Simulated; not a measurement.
# Run report: Mg2Ni3P, band-structure calculation (part 2 of 2)

Mg2Ni3P (R-3m, 6 atoms in the cell); DFT r2SCAN, scalar-relativistic, plane waves, PAW, spin-polarised; cutoff 500 eV, 9×9×9 k-mesh, Gaussian smearing of 0.1 eV, collinear spins. The structure derives from a Materials Project entry.

Geometry of the input (Å; fractional positions):
```
2.4950  1.4405  3.6192
-2.4950  1.4405  3.6192
0.0000  -2.8810  3.6192
Mg 0.3740  0.3740  0.3740
Mg 0.6260  0.6260  0.6260
Ni 0.0000  0.0000  0.5000
Ni -0.0000  0.5000  -0.0000
Ni 0.5000  -0.0000  -0.0000
P  0.0000  0.0000  0.0000
```

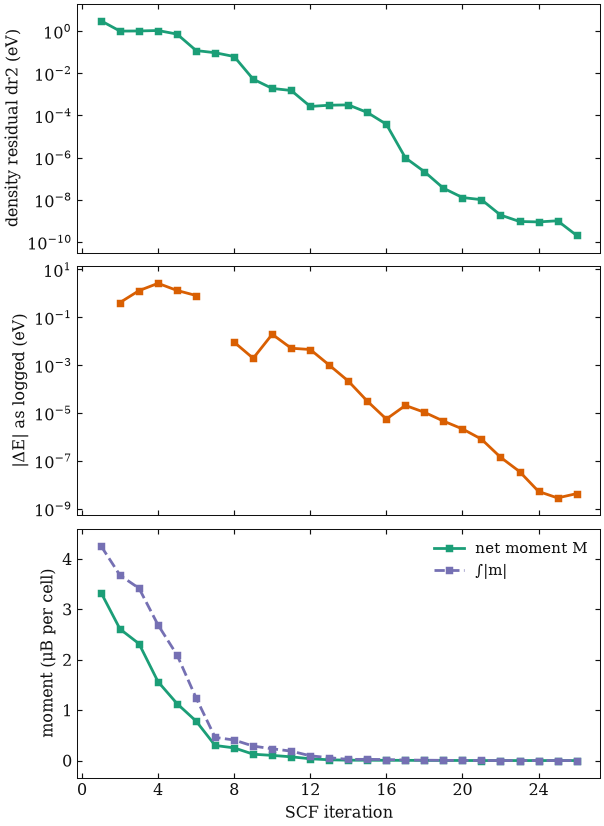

**Figure 1.** Convergence of the self-consistent field: density residual dr2, size of the energy change and magnetic moment against the SCF iteration. The residual falls almost steadily, with no more than small rises. The net moment goes from 3.3 to 0.0 μB per cell, and ∫|m| falls to zero.

```
WARN: the starting moments were not kept: the SCF closed with an absolute magnetisation of 2.9e-5 μB, where they sum to 6 μB in size (3 sites). That is at most 0.1 of that sum. Measured as dr2_m measures the in/out step, that magnetisation stands 5.6e-10 eV from none, at or under the dr2_threshold of 1.0e-7 eV: it is no larger than a step whose dr2_m would equal this threshold. The system may hold no moment; this SCF shows only that its start led to no more than that. To try another start: raise the starting moments (crystal.atoms[].spin, magnetization.per_species, magnetization.initial_magnetization, or on a non-collinear deck that types none of these the spinor_matrix: blocks that start its atoms; where the total moment is fixed, keep their sum and leave initial_magnetization as it is; typed ones take the place of any that the run laid by itself, positive ones on a crystal's lanthanoids without a Hubbard term where scf.initial_density.shell_occupations: [] is typed) or, if the notice of its spin-set hold's release reads "site moments contracting" or "site moments show no strong build", lengthen the hold (scf.mixing.spin_hold: { on: { confirm: 4 } }). Each may lead to a state that holds a moment. A second SCF, from the converged charge density, with the starting moments and any scf.initial_density.shell_occupations laid on it anew, would have followed, and was not run: the deck does not ask for one (magnetization.retry_lost_moments is false, the default). To let it run, set magnetization.retry_lost_moments: true and run the deck again, where that key's refused combinations let it; where memory then withholds it, that run's warning says so.
this state was not tested for a lower state beside it, because the mixer in use, unlike msr1, does not test its closes by its own steps (another_mixer; see scf.mixing.algorithm and scf.lower_state_search)
NSCF: frozen V_eff on 101 k-points
NSCF: frozen V_eff on 288 k-points
SCF converged after 26 iterations
Magnetization: -0.0000 μB (39.5000 up, 39.5000 down)
Absolute magnetization: 0.0000 μB (∫|ρ↑−ρ↓|, with the PAW one-centre terms)
Spin contamination: 0.0000 ħ² per cell (⟨S²⟩ above its minimum at these occupations)
Per-site moments (μB) at R_I (Å): [(3.7498339178735413e-7, 1.1024318577299552), (3.7498339162746264e-7, 1.1024318577299554), (-7.568582257499462e-6, 0.9540835176414447), (-7.5685822577759366e-6, 0.9540835176414447), (-7.568582257834299e-6, 0.9540835176414447), (-8.33527645584193e-7, 0.9540835176414447)]
Free energy (F): -22150.707754 eV
Harris-Foulkes:  -22150.707754 eV  (|F-HF|=3.64e-12)
Internal energy: -22150.690453 eV  (E = F + TS)
E sigma→0 (E₀):  -22150.699104 eV
Entropy (-TS):   -0.017301 eV (-2.883 meV/atom)
Fermi energy:    13.270623 eV
--- Per-component energies (eV) ---
  E_band       = -1743.842466
  E_kinetic    = 1078.653721
  E_local      = -15651.936054  (includes V_loc(G=0)·N_el)
  E_nonlocal   = 2148.720384
  E_hartree    = 6467.276253
  E_xc         = -352.060859
  E_vxc        = -500.806080  (∫ρ·V_xc dr)
  E_paw        = -6107.058980  (= ΣΔE_a)
  E_vpaw       = -1788.367006  (= ΣTr[D̂ρ^β])
  E_aug_tail   = 0.000686  (compensation charges beyond the density's cutoff)
  E_vtau       = 35.341387  (kinetic-family band-sum trace: ∫τ·v_τ [+ j·A + Jᵃ·Aᵃ] dr)
  E_ewald      = -9733.242140
  E_core_change = -1.043464  (= ΣΔE_core)
  E_smearing   = -0.017301  (= −TS)
  E_closure    = 0.000000  (closes the sum)
  Σ components = -22150.707754   (vs F -22150.707754, Δ=0.00e0)
--- Forces (eV/Å), atoms counted from 1 ---
  atom   1  Mg    -0.00000000    -0.00000000    -0.01386515
  atom   2  Mg     0.00000000     0.00000000     0.01386515
  atom   3  Ni    -0.00000000     0.00000000     0.00000000
  atom   4  Ni     0.00000000    -0.00000000     0.00000000
  atom   5  Ni     0.00000000     0.00000000     0.00000000
  atom   6  P      0.00000000    -0.00000000     0.00000000
  max |Σ_I F_I| component: 1.79e-29 eV/Å
--- Stress (GPa, compression-positive) ---
       -4.218973      -0.000000      -0.000000
       -0.000000      -4.218973       0.000000
       -0.000000       0.000000      -4.079749
  P = ⅓ Tr σ = -4.1726 GPa (-41.726 kbar)
--- Band table (eV; the first three rows and the last of 170) ---
  k-point 0 ↑: bands = ["-93.6189", "-93.6017", "-93.6017", "-65.1806", "-65.1733", "-52.7982", "-52.7207", "-52.7207", "-52.5031", "-52.4588", "-52.4588", "-52.3974", "-52.3974", "-52.3747", "-30.2997", "-30.2997", "-30.2884", "-30.2841", "-30.2841", "-30.2438", "-0.1587", "7.3066", "9.0297", "9.0984", "9.2506", "9.2506", "9.9820", "9.9820", "10.0433", "10.0609", "10.0609", "11.1768", "11.1768", "11.9404", "11.9404", "11.9686", "12.1458", "12.1458", "13.0970", "13.9179", "14.0043", "15.6327", "15.6327", "16.1634", "16.1634", "18.5342", "19.1876", "19.5328", "19.5328", "20.7653", "24.8502", "24.8502", "27.2497", "27.2497", "28.0155"]
  k-point 1 ↑: bands = ["-93.6184", "-93.6022", "-93.6017", "-65.1805", "-65.1734", "-52.7957", "-52.7224", "-52.7205", "-52.5014", "-52.4587", "-52.4569", "-52.4001", "-52.3980", "-52.3762", "-30.2999", "-30.2998", "-30.2891", "-30.2839", "-30.2835", "-30.2437", "-0.0921", "7.1614", "8.6942", "8.9892", "9.0836", "9.3315", "9.9958", "10.0496", "10.1116", "10.2087", "10.2607", "11.1814", "11.3530", "11.9220", "11.9284", "11.9696", "12.0574", "12.1382", "12.9735", "13.6769", "14.1867", "15.2179", "15.4899", "16.2539", "16.8022", "18.6487", "19.2909", "19.7495", "20.0025", "21.3628", "23.9148", "24.2475", "26.4912", "27.5832", "27.7026"]
  k-point 2 ↑: bands = ["-93.6171", "-93.6035", "-93.6017", "-65.1802", "-65.1737", "-52.7890", "-52.7272", "-52.7201", "-52.4968", "-52.4582", "-52.4515", "-52.4074", "-52.4004", "-52.3798", "-30.3004", "-30.2999", "-30.2903", "-30.2834", "-30.2824", "-30.2436", "0.0890", "6.6772", "8.2907", "8.8256", "8.8582", "9.5094", "9.9934", "10.2013", "10.2445", "10.3860", "10.6353", "11.1929", "11.5480", "11.6967", "11.8765", "11.9465", "11.9724", "12.1276", "12.6583", "13.3509", "14.6366", "14.9077", "15.2529", "16.5405", "17.4208", "19.1582", "19.4343", "21.0569", "21.1768", "22.3372", "22.5605", "22.6564", "26.3323", "26.3636", "27.9617"]
  k-point 84 ↓: bands = ["-93.6184", "-93.6022", "-93.6017", "-65.1774", "-65.1765", "-52.7963", "-52.7222", "-52.7204", "-52.5017", "-52.4589", "-52.4571", "-52.4000", "-52.3979", "-52.3761", "-30.3045", "-30.3042", "-30.2888", "-30.2800", "-30.2794", "-30.2437", "1.1057", "5.0893", "7.2701", "7.4549", "8.8275", "9.4260", "10.2692", "10.4259", "10.4441", "10.7551", "11.0240", "11.0996", "11.7523", "11.7671", "11.8400", "11.9554", "11.9802", "12.2993", "12.3345", "13.2240", "14.1799", "14.3058", "16.7793", "17.9941", "18.0711", "18.9657", "20.2328", "22.3029", "22.3832", "24.2969", "24.7261", "25.0316", "25.9207", "25.9760", "27.3348"]
--- Löwdin populations: 6 sites ---
  site symbol       q [e]    m [muB]
     0     Mg      8.9576     0.0000
     1     Mg      8.9576     0.0000
     2     Ni     17.9492    -0.0000
     3     Ni     17.9492    -0.0000
     4     Ni     17.9492    -0.0000
     5      P      5.6881    -0.0000
  spilling = 0.019607 (of n_electrons = 79.000000)
--- Bader charges: 6 sites ---
  site symbol  charge [e]  shift [e]    m [muB]
     0     Mg      1.5934     0.0000     0.0000
     1     Mg      1.5934     0.0000     0.0000
     2     Ni     -0.7373     0.0031     0.0000
     3     Ni     -0.7373     0.0031     0.0000
     4     Ni     -0.7374     0.0031     0.0000
     5      P     -0.9747     0.0093     0.0000
  estimated error of the sums over rays = 6.6e-4 e
```

## File bader_charges.tsv
```
# site	symbol	x_ang	y_ang	z_ang	partial_charge_e	electrons	volume_ang3	relative_density_drop	shared_charge_e	partial_wave_shift_e	spin_moment_mub
# quadrature_error_electrons = 6.6e-4
0	Mg	0.0000	0.0000	4.0607	1.59338	10.40662	5.61	-	1.59338	0.00002	0.00000
1	Mg	0.0000	0.0000	6.7969	1.59337	10.40663	5.61	-	1.59337	0.00002	0.00000
2	Ni	0.0000	-1.4405	1.8096	-0.73734	28.73734	16.27	-	-0.73734	0.00310	-0.00001
3	Ni	-1.2475	0.7202	1.8096	-0.73734	28.73734	16.27	-	-0.73734	0.00310	-0.00001
4	Ni	1.2475	0.7202	1.8096	-0.73735	28.73735	16.27	-	-0.73735	0.00310	-0.00001
5	P	0.0000	0.0000	0.0000	-0.97472	15.97472	18.00	-	-0.97472	0.00926	0.00000
```

## File populations.tsv
```
# site	symbol	l	j	q_up	q_dn
# orbitals = lowdin
# n_electrons = 79.000000
# spilling = 0.019607
0	Mg	0_2S	-	0.998599	0.998599
0	Mg	0_3S	-	0.480287	0.480286
0	Mg	1_2P	-	2.999922	2.999922
1	Mg	0_2S	-	0.998599	0.998599
1	Mg	0_3S	-	0.480287	0.480286
1	Mg	1_2P	-	2.999922	2.999922
2	Ni	0_3S	-	0.997648	0.997648
2	Ni	0_4S	-	0.465301	0.465301
2	Ni	1_3P	-	2.999061	2.999061
2	Ni	2_3D	-	4.512599	4.512606
3	Ni	0_3S	-	0.997648	0.997648
3	Ni	0_4S	-	0.465301	0.465301
3	Ni	1_3P	-	2.999061	2.999061
3	Ni	2_3D	-	4.512599	4.512606
4	Ni	0_3S	-	0.997648	0.997648
4	Ni	0_4S	-	0.465301	0.465301
4	Ni	1_3P	-	2.999061	2.999061
4	Ni	2_3D	-	4.512599	4.512606
5	P	0_3S	-	0.814607	0.814608
5	P	1_3P	-	2.029464	2.029465
```

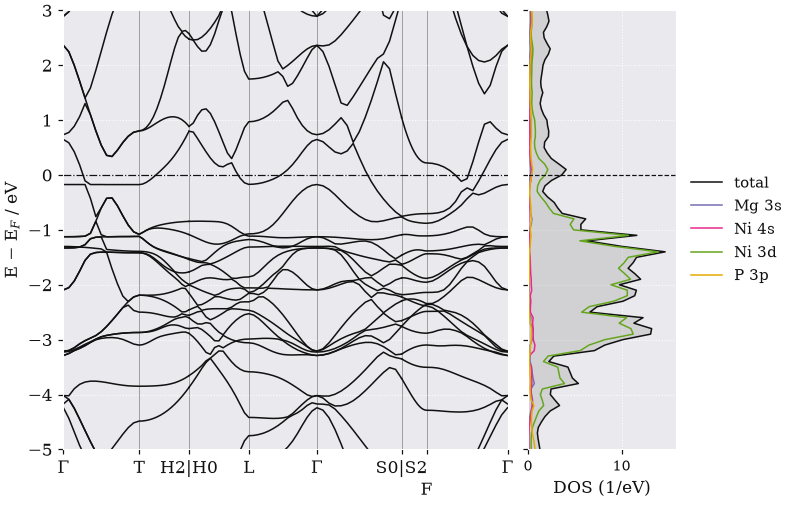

**Figure 2.** Band structure along Γ–T–H2|H0–L–Γ–S0|S2–F–Γ and density of states (projected on Löwdin-orthogonalised atomic shells), with energies from the Fermi level. Bands cross the Fermi level: a metal at this level of theory.

## Key numbers

| quantity | value |
| --- | --- |
| outcome | converged |
| space group (tolerance 0.01 Å) | R-3m (166) |
| electrons treated | 79 |
| free energy | −22150.7078 eV |
| Fermi energy | 13.271 eV |
| gap on the k-point mesh | none (metallic) |
| net moment of the cell | 0.00 μB |
| integrated absolute moment | 0.00 μB |
| pressure | −4.17 GPa |
| largest force (length of the vector) | 0.014 eV/Å |
| hardware | 1 thread of Arm Neoverse V1, 24 GiB of memory available, shared host |
| wall time | 9 min |
| peak memory | 1.6 GiB |

## Notes

The electronic state found may not be the lowest one. The program warns: starting moments were lost or changed; no lower state was ruled out.
